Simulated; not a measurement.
Phonon calculation of HfO2 (part 2 of 2)

The same run, continued: HfO2 (P2₁/c, 12 atoms in the cell); DFT PBE, scalar-relativistic, plane waves, PAW, no spin polarisation; cutoff 420 eV, 6×6×6 k-mesh, fixed occupations. The structure derives from an entry of the Crystallography Open Database. It belongs to a series of runs on one base structure; here: zone-centre phonons and field response.

Geometry of the input (Å; fractional positions):
```
5.1613  0.0000  -0.0158
0.0000  5.2117  0.0000
-0.8820  0.0000  5.2792
Hf 0.2757  0.0429  0.2084
Hf 0.7243  0.5429  0.2916
Hf 0.7243  0.9571  0.7916
Hf 0.2757  0.4571  0.7084
O  0.4492  0.7572  0.4766
O  0.5508  0.2572  0.0234
O  0.5508  0.2428  0.5234
O  0.4492  0.7428  0.9766
O  0.0671  0.3286  0.3485
O  0.9329  0.8286  0.1515
O  0.9329  0.6714  0.6515
O  0.0671  0.1714  0.8485
```

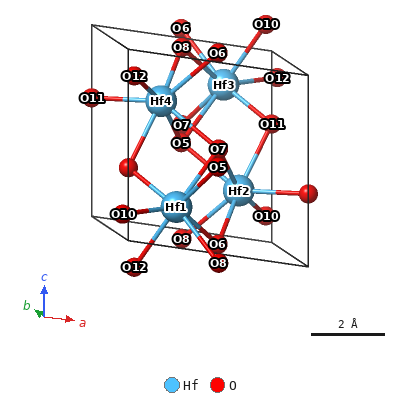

**Figure 1.** The input geometry (ball-and-stick view of the cell of the calculation, seen slightly off an axis; bonded neighbours outside the cell are drawn too; atoms are numbered from 1 in the order of the input). An atom can appear more than once, as a periodic image.

## What the program printed, continued
```
  k-point 2: bands = ["-46.7686", "-46.7596", "-46.7531", "-46.7529", "-15.7511", "-15.7222", "-15.6971", "-15.6409", "-15.6057", "-15.5011", "-15.4595", "-15.4566", "-15.4199", "-15.3945", "-15.3840", "-15.3736", "-3.9119", "-3.1411", "-2.9041", "-2.8196", "-2.5133", "-2.4168", "-2.4004", "-2.2740", "3.3338", "3.3377", "3.3483", "3.3501", "3.3503", "3.3559", "3.3593", "3.3623", "3.3648", "3.3665", "3.3681", "3.3706", "3.3725", "3.3727", "3.3756", "3.3797", "3.3805", "3.3859", "3.3859", "3.3863", "3.3967", "3.4002", "3.4113", "3.4132", "3.4192", "3.4260", "3.4344", "3.4540", "8.6517", "8.9449", "9.2279", "9.4010", "9.7576", "9.9097", "9.9142", "10.1754", "10.3148", "10.9046", "11.1146", "11.2096", "11.3692", "11.5019", "11.7296", "11.8723", "12.1831", "12.2984", "12.3799", "12.7204", "12.9363", "13.0849", "13.1491", "13.3509", "18.3160", "18.4860", "18.7389", "19.0470", "19.5611", "19.6928", "20.1419", "20.1866", "20.3738", "20.4446", "20.6865", "20.9937", "21.3657", "21.6728", "21.9327", "22.3435"]
  k-point 111: bands = ["-46.7613", "-46.7613", "-46.7558", "-46.7558", "-15.7916", "-15.7916", "-15.7662", "-15.7662", "-15.4738", "-15.4738", "-15.4113", "-15.4113", "-15.4072", "-15.4072", "-15.3509", "-15.3509", "-3.4424", "-3.4424", "-3.1388", "-3.1388", "-2.3233", "-2.3233", "-2.2917", "-2.2917", "3.3433", "3.3433", "3.3477", "3.3477", "3.3563", "3.3563", "3.3563", "3.3563", "3.3713", "3.3713", "3.3717", "3.3717", "3.3739", "3.3739", "3.3801", "3.3801", "3.3821", "3.3821", "3.3822", "3.3822", "3.3920", "3.3920", "3.4057", "3.4057", "3.4216", "3.4216", "3.4365", "3.4365", "9.2952", "9.2952", "9.5123", "9.5123", "9.8392", "9.8392", "10.1578", "10.1578", "10.9136", "10.9136", "10.9786", "10.9786", "11.3856", "11.3856", "11.4302", "11.4302", "12.1167", "12.1167", "12.5063", "12.5063", "12.6605", "12.6605", "12.9572", "12.9572", "18.1757", "18.1757", "18.8661", "18.8661", "19.3196", "19.3196", "19.6920", "19.6920", "20.4844", "20.4844", "20.5919", "20.5919", "21.7964", "21.7964", "22.5732", "22.5732"]
--- Phonons (Γ-DFPT): 9 representative perturbations + reference, on 112 of 216 k-points (Σ response iterations 44) ---
  k mesh reduced under 1 symmetry operation, with k and −k counted as one. Each operation leaves every solved perturbation unchanged. A smaller set is not considered because the run solves the response to a homogeneous field
  ASR residual: 8.976e-5 → 0.000e0 eV/Å²; symmetrization residual: 1.111e-6 eV/Å²
  ASR residual per site (eV/Å²): 1.12e-5 1.12e-5 1.12e-5 1.12e-5 2.44e-5 2.44e-5 2.44e-5 2.44e-5 8.98e-5 8.98e-5 8.98e-5 8.98e-5
  Γ frequencies (cm⁻¹): 0.00 0.00 0.00 107.40 121.16 122.33 122.57 140.78 157.20 172.50 211.16 231.93 234.40 242.59 246.10 296.91 297.91 313.52 317.40 322.22 357.68 359.35 374.32 388.64 472.52 482.90 483.85 491.99 521.90 542.30 569.77 598.50 624.38 633.15 699.65 739.75
  ε∞ (high-frequency dielectric tensor):
        4.944271    -0.000000     0.132361
       -0.000000     4.946407     0.000000
        0.132360     0.000000     4.669941
  ε⁰ (static dielectric tensor: ions relaxed, cell fixed):
       21.730280     0.000000     1.565117
        0.000000    19.874780    -0.000000
        1.565116    -0.000000    16.401122
  ε⁰ − ε∞ (ionic part):
       16.786009     0.000000     1.432756
        0.000000    14.928374    -0.000000
        1.432756    -0.000000    11.731181
  softest optical mode at Γ: 107.40 cm⁻¹; the repairs (sum rule, projections) moved no ω² at Γ by more than (1.50 cm⁻¹)²
  Born effective charges Z* (e; rows j = field, columns β = displacement):
    site 0:
         5.33070   -0.34549    0.21345
        -0.17233    5.29112    0.17561
         0.22308    0.33353    4.81880
    site 1:
         5.33070    0.34549    0.21345
         0.17233    5.29112   -0.17561
         0.22308   -0.33353    4.81880
    site 2:
         5.33070   -0.34549    0.21345
        -0.17233    5.29112    0.17561
         0.22308    0.33353    4.81880
    site 3:
         5.33070    0.34549    0.21345
         0.17233    5.29112   -0.17561
         0.22308   -0.33353    4.81880
    site 4:
        -2.38791    0.16718    0.00530
         0.22371   -2.70783    0.35122
        -0.04329    0.41490   -2.54846
    site 5:
        -2.38791   -0.16718    0.00530
        -0.22371   -2.70783   -0.35122
        -0.04329   -0.41490   -2.54846
    site 6:
        -2.38791    0.16718    0.00530
         0.22371   -2.70783    0.35122
        -0.04329    0.41490   -2.54846
    site 7:
        -2.38791   -0.16718    0.00530
        -0.22371   -2.70783   -0.35122
        -0.04329   -0.41490   -2.54846
    site 8:
        -2.94279    1.08561   -0.21875
         1.29304   -2.58330   -0.67677
        -0.17978   -0.69505   -2.27033
    site 9:
        -2.94279   -1.08561   -0.21875
        -1.29304   -2.58330    0.67677
        -0.17978    0.69505   -2.27033
    site 10:
        -2.94279    1.08561   -0.21875
         1.29304   -2.58330   -0.67677
        -0.17978   -0.69505   -2.27033
    site 11:
        -2.94279   -1.08561   -0.21875
        -1.29304   -2.58330    0.67677
        -0.17978    0.69505   -2.27033
  Z* charge neutrality: 2.338e-5 e pre-enforcement
  k-mesh period / interband length: 31.0 Å / 1.43 Å = 21.60 at k = (0.0000, 0.0000, 0.0000), direct gap 4.529 eV — 14 or more, which is no proof of convergence
  optical modes at Γ without the LO–TO term, one row a degenerate level:
      ω (cm⁻¹)  modes    IR ((D/Å)²/amu)
        107.40      1             0.0000
        121.16      1             0.0000
        122.33      1             0.0703
        122.57      1             0.0000
        140.78      1             0.0000
        157.20      1             0.0000
        172.50      1             2.0024
        211.16      1            18.1488
        231.93      1             0.0000
        234.40      1             1.1089
        242.59      1             0.0000
        246.10      1            18.5251
        296.91      1            68.5585
        297.91      1             0.0000
        313.52      1            28.8116
        317.40      1            31.1728
        322.22      1             0.0000
        357.68      1             0.0000
        359.35      1            35.9593
        374.32      1             0.0000
        388.64      1            32.8963
        472.52      1             0.0000
        482.90      1            12.1775
        483.85      1            21.8226
        491.99      1             0.0000
        521.90      1             0.0000
        542.30      1             0.0000
        569.77      1            11.7213
        598.50      1             0.0000
        624.38      1             0.0125
        633.15      1             0.0000
        699.65      1            13.7030
        739.75      1             0.0000
  optical modes at Γ + LO–TO along q̂ = [1.0000, 0.0000, 0.0000]:
      ω (cm⁻¹)  modes    IR ((D/Å)²/amu)
        107.40      1             0.0000
        121.16      1             0.0000
        122.33      1             0.0703
        122.57      1             0.0000
        140.78      1             0.0000
        157.20      1             0.0000
        172.50      1             2.0024
        230.02      1             3.8016
        231.93      1             0.0000
        234.60      1             2.1568
        242.59      1             0.0000
        246.10      1            18.5251
        297.91      1             0.0000
        313.47      1            31.0241
        317.40      1            31.1728
        322.22      1             0.0000
        356.97      1            42.2788
        357.68      1             0.0000
        374.32      1             0.0000
        388.64      1            32.8963
        427.49      1            11.7610
        472.52      1             0.0000
        482.90      1            12.1775
        491.99      1             0.0000
        521.90      1             0.0000
        542.30      1             0.0000
        569.77      1            11.7213
        592.81      1            35.6452
        598.50      1             0.0000
        624.38      1             0.0125
        633.15      1             0.0000
        739.75      1             0.0000
        767.86      1            61.4452
  optical modes at Γ + LO–TO along q̂ = [0.0000, 1.0000, 0.0000]:
      ω (cm⁻¹)  modes    IR ((D/Å)²/amu)
        107.40      1             0.0000
        121.16      1             0.0000
        122.51      1             0.0031
        122.57      1             0.0000
        140.78      1             0.0000
        157.20      1             0.0000
        175.75      1             0.0680
        211.16      1            18.1488
        231.93      1             0.0000
        234.40      1             1.1089
        242.59      1             0.0000
        265.73      1             0.4821
        296.91      1            68.5585
        297.91      1             0.0000
        313.52      1            28.8116
        322.22      1             0.0000
        351.34      1             0.9857
        357.68      1             0.0000
        359.35      1            35.9593
        374.32      1             0.0000
        458.91      1             2.8892
        472.52      1             0.0000
        483.85      1            21.8226
        491.99      1             0.0000
        521.90      1             0.0000
        540.53      1             6.1918
        542.30      1             0.0000
        598.50      1             0.0000
        624.33      1             0.0243
        633.15      1             0.0000
        699.65      1            13.7030
        708.59      1            97.9340
        739.75      1             0.0000
  optical modes at Γ + LO–TO along q̂ = [0.0000, 0.0000, 1.0000]:
      ω (cm⁻¹)  modes    IR ((D/Å)²/amu)
        107.40      1             0.0000
        121.16      1             0.0000
        122.33      1             0.0703
        122.57      1             0.0000
        140.78      1             0.0000
        157.20      1             0.0000
        172.50      1             2.0024
        212.71      1            19.1755
        231.93      1             0.0000
        235.66      1             0.6884
        242.59      1             0.0000
        246.10      1            18.5251
        297.91      1             0.0000
        301.65      1            45.0447
        317.40      1            31.1728
        322.22      1             0.0000
        336.71      1             7.8898
        357.68      1             0.0000
        374.32      1             0.0000
        388.64      1            32.8963
        472.52      1             0.0000
        474.54      1            21.2990
        482.90      1            12.1775
        491.99      1             0.0000
        521.90      1             0.0000
        542.30      1             0.0000
        569.77      1            11.7213
        598.50      1             0.0000
        619.37      1            77.5866
        624.38      1             0.0125
        633.15      1             0.0000
        701.92      1            16.4287
        739.75      1             0.0000
```

## Results in brief

```tsv
quantity	value
outcome	converged
space group (tolerance 0.01 Å)	P2₁/c (14)
electrons treated	152
free energy	−67446.7202 eV
Fermi energy	13.692 eV
gap on the k-point mesh	4.04 eV
ε∞ (xx, yy, zz)	4.94, 4.95, 4.67
Born charges (mean of the diagonal)	all 4 Hf atoms (5.15 e); O9, O10, O11, O12 (−2.60 e); O5, O6, O7, O8 (−2.55 e)
hardware	4 threads of Intel Xeon @ 2.50GHz (Skylake/Cascade Lake), 32 GiB of memory available, shared host
wall time	18 min (CPU time 68 min)
peak memory	5.3 GiB
```

Spin–orbit coupling is left out, which matters for Hf.
